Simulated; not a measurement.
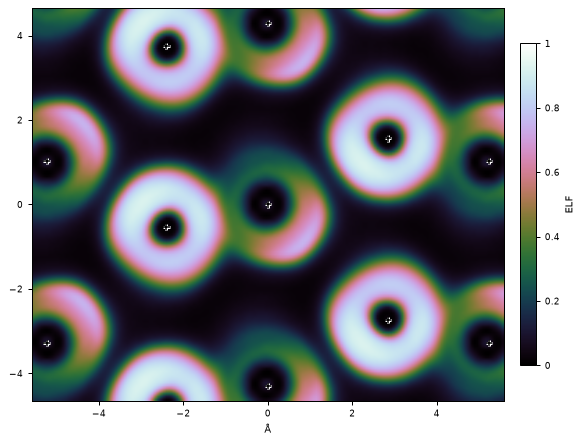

The ELF on a plane through atoms (crosses mark nuclei in the plane).

Method: DFT, PBE, plane-wave PAW, default files, scalar-relativistic.

Candidates:
A. ZnO, a = 3.24 Å, b = 3.24 Å, c = 5.22 Å, α = 90.00°, β = 90.00°, γ = 120.00°. Space group P6₃mc; a cell that goes back to a database of computed crystals (as listed there, or changed since), not necessarily the ambient phase; computed pressure about 6 GPa in this cell.
B. Zn3P2, a = 5.68 Å, b = 5.68 Å, c = 5.68 Å, α = 90.00°, β = 90.00°, γ = 90.00°. Space group Pn-3m.
C. GeS, a = 10.48 Å, b = 3.65 Å, c = 4.30 Å, α = 90.00°, β = 90.00°, γ = 90.00°. Space group Pnma.

Which system is this?

Candidate C: GeS on the (010) plane of the conventional cell, which holds Ge and S. Ge–S (2.46 Å): the ELF peaks at about 0.90 in the valence shell of S, 0.8 Å from its nucleus, and is about 0.65 at the midpoint.

Timing: 3 timed runs behind this (inputs of 4 to 10 atoms) needed 9.2 to 75 s of wall time each, on one thread of Arm Neoverse V2. The hosts were shared, and the program was a development build.
